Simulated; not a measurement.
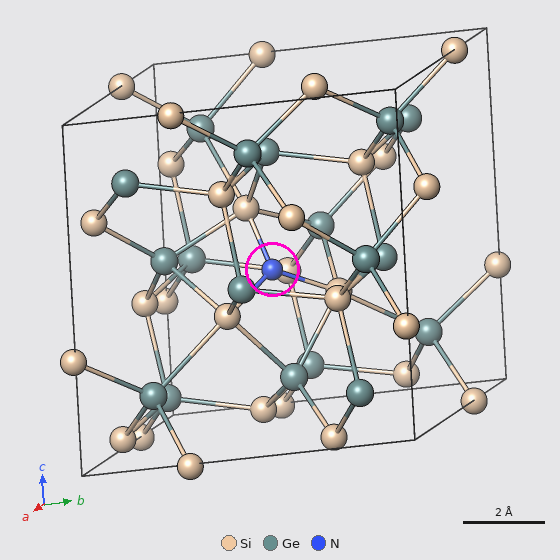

The crystal in a ball-and-stick representation, seen slightly off an axis. The edges of the supercell are marked. The host is SiGe, in a cell of 36 sites, and the cell carries a charge of -1. A ring marks the defect's site.

### Spot the defect.

An interstitial nitrogen atom. It is bonded to three Si in a trigonal planar arrangement at about 1.8 Å.

The atoms were relaxed in the host's cell with DFT PBE, scalar-relativistic, plane waves, PAW.

Cost: the PBE relaxation behind this (37 atoms in its input) took 3.4 min (wall time) on 4 threads of virtual AMD Turin (Zen 5), with a peak memory of 3 GiB. The machine was shared with other jobs. The program was a development build.
